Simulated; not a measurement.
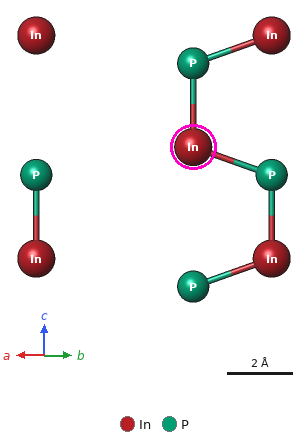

Perfect InP. A ball-and-stick model of the atoms within 6.0 Å of one point, in a slice 4.2 Å thick across the line of sight, seen along [110].

Method: DFT PBE, scalar-relativistic, plane waves, PAW. Set-up: plane-wave cutoff 420 eV; k-point mesh 2 × 2 × 2; occupations gaussian; smearing width 0.01 eV; mesh shifted by (0.5, 0.5, 0.5); no spin polarisation. The cell is small and the k-mesh coarse, so the numbers are rough. The axes drawn are those of the host's conventional cell.

An indium atom is replaced by yttrium at the ringed place, in charge state 0. The supercell has 48 sites, and the atoms are relaxed at the host's cell.

Q: Predict the relaxed surroundings of the defect.

A: In the host the In atom has 4 P at 2.58 to 2.59 Å; the Y atom ends with 4 P at 2.69 to 2.70 Å. Of the host's atoms, a phosphorus atom moves furthest from its site, by 0.13 Å. Relaxing the atoms from the host's sites lowers the energy by 0.25 eV. At a tolerance of 0.02 Å the relaxed supercell has space group R3.

The relaxed defect, seen from the same direction:

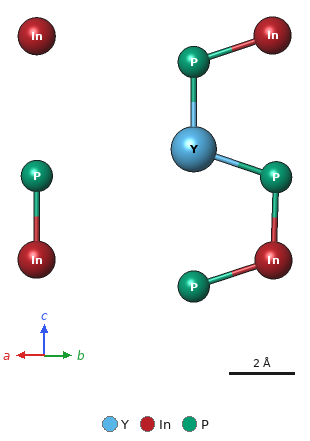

Wall times with 48 atoms in the input, where recorded: PBE single point, 33 s; PBE relaxation, 3.7 min. They ran on 4 threads of Arm Neoverse V1. Each time covers all that its run computed. The machines were shared with other jobs. The program was a development build.
